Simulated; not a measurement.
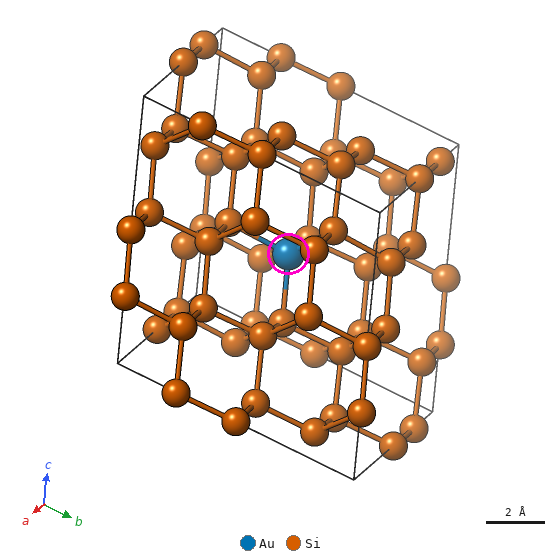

Crystal structure, ball-and-stick style, seen slightly off an axis. The supercell is drawn as a box. The host is Si, in a cell of 32 sites, and the cell carries a charge of +1. A ring marks the defect's site.

**What kind of defect was put in?**

Gold on a silicon site (a substitutional impurity). It is bonded to four Si in a tetrahedral arrangement at about 2.4 Å.

The atoms were relaxed in the host's cell with DFT PBEsol, scalar-relativistic, plane waves, PAW.

Run time: the PBEsol relaxation behind this (32 atoms in its input) took 3.1 min on 4 threads of Intel Xeon at 2.1 GHz (Emerald Rapids), with a peak memory of 2 GiB. The machine was shared with other jobs. The program was a development build.
